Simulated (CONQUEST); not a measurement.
**Mo: 7 runs along one coordinate**

System: Mo (2 atoms in the cell).
Method: Kohn-Sham DFT of a periodic cell, PBEsol, PseudoDojo NC PBEsol, no spin polarisation (CONQUEST 1.3).

The 7 runs differ only in the geometry, by an even scaling of the cell at fixed fractional positions. The structure derives from a Materials Project entry.

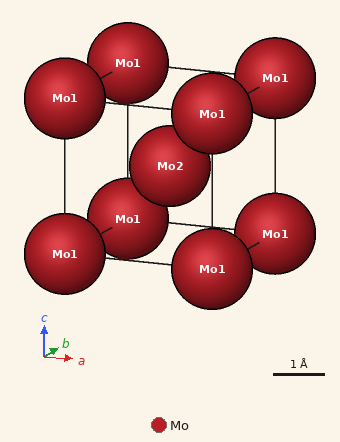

Figure 1. The structure of run 4 (spheres-only view of the cell of the calculation, seen slightly off an axis; atoms are numbered from 1 in the order of the input). An atom can appear more than once, as a periodic image.

## Input of run 4
```
IO.Title Mo
IO.Coordinates coords.dat
IO.FractionalAtomicCoords T
IO.Iprint 2
IO.Iprint_init 1
General.NumberOfSpecies 1
General.PseudopotentialType hamann
AtomMove.TypeOfRun static
AtomMove.FullStress T
Grid.PointsAlongX 32
Grid.PointsAlongY 32
Grid.PointsAlongZ 32
DM.SolutionMethod diagon
Diag.MPMesh T
Diag.GammaCentred T
Diag.MPMeshX 8
Diag.MPMeshY 8
Diag.MPMeshZ 8
Diag.kT 0.00183747
minE.SCTolerance 1e-6
SC.MaxIters 100
IO.AtomChargeOutput T
%block ChemicalSpeciesLabel
1 95.940 Mo
%endblock
```

Command:
```bash
OMP_NUM_THREADS=1 Conquest
```

Lattice vectors (Å) and fractional positions of run 4:
```
   3.167618    0.000000    0.000000
   0.000000    3.167618    0.000000
   0.000000    0.000000    3.167618
Mo  0.000000  0.000000  0.000000
Mo  0.500000  0.500000  0.500000
```

Run 6 has the same physical settings and fractional positions; its lattice vectors (Å) are:
```
   3.209302    0.000000    0.000000
   0.000000    3.209302    0.000000
   0.000000    0.000000    3.209302
```

## Results, with one run withheld

| run | volume per atom (Å³) | free energy per atom, from the lowest run given (meV) | pressure (GPa) |
| --- | --- | --- | --- |
| 1 | 14.938 | 18.90 | 11.76 |
| 2 | 15.256 | 3.56 | 4.37 |
| 3 | 15.574 | 0.00 | −0.96 |
| 4 | 15.892 | 8.57 | −7.15 |
| 5 | 16.209 | 26.65 | −10.98 |
| 6 | 16.527 | ? | ? |
| 7 | 16.845 | 88.36 | −19.83 |

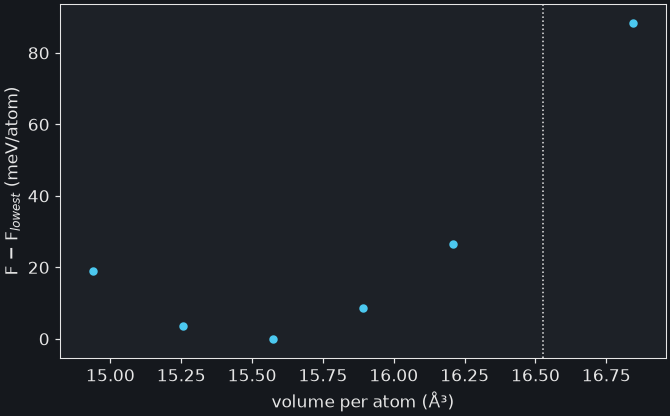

Figure 2. Free energy per atom of the runs given; the dotted line marks run 6.

Estimate the energy of run 6 from the others.

A cubic polynomial in V^(−2/3) (the Birch–Murnaghan form), fitted to the 6 runs given, misses them by at most 0.29 meV per atom. With x = V^(−2/3) − 0.15905 Å⁻², it reads F = 3.9661 − 4360.7 x + 1.1744e+06 x² + 3.1243e+06 x³ (meV per atom). At run 6 it gives 53.57 meV per atom, and the run itself gives 52.24. The slope of the fit gives a pressure −dF/dV of −15.64 GPa there, and the run prints −15.67 GPa. The fit has its minimum at 15.495 Å³ per atom, where V d²F/dV² gives 284 GPa: the bulk modulus at this level, since symmetry fixes the shape and the positions.

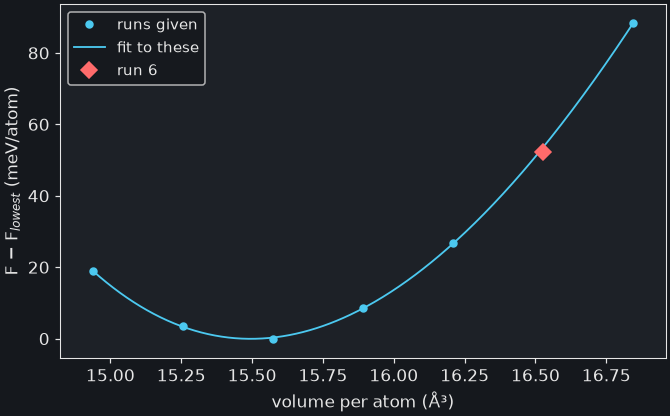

Figure 3. The fit and the withheld run.

## Some lines of the output (run 6)
```
[...]
          DFT Total Energy                 :      -140.469826458198810 Ha
          Free Energy (E-TS)               :      -140.521021986039216 Ha
          DFT Total Energy                 :      -140.518464191390251 Ha
          Free Energy (E-TS)               :      -140.519780673974196 Ha
          DFT Total Energy                 :      -140.519140658470320 Ha
          Free Energy (E-TS)               :      -140.519697369532480 Ha
          DFT Total Energy                 :      -140.519147231919192 Ha
          Free Energy (E-TS)               :      -140.519695619263445 Ha
          DFT Total Energy                 :      -140.519148061492729 Ha
          Free Energy (E-TS)               :      -140.519695882386628 Ha
          DFT Total Energy                 :      -140.519148334238821 Ha
      | Free Energy as E-TS      =      -140.519695882386628 Ha
      |* DFT total energy        =      -140.519148334238821 Ha
    force: Average pressure:    -15.66523176 GPa
```

Notes: With a small basis of atomic orbitals these values can differ much from converged plane-wave results.

Run times: 7 timed runs behind this (PBEsol equation of state) took 57 to 69 s of wall time each (median 63 s), on one thread of Intel Xeon 6975P-C (Granite Rapids). The hosts were shared with other jobs.
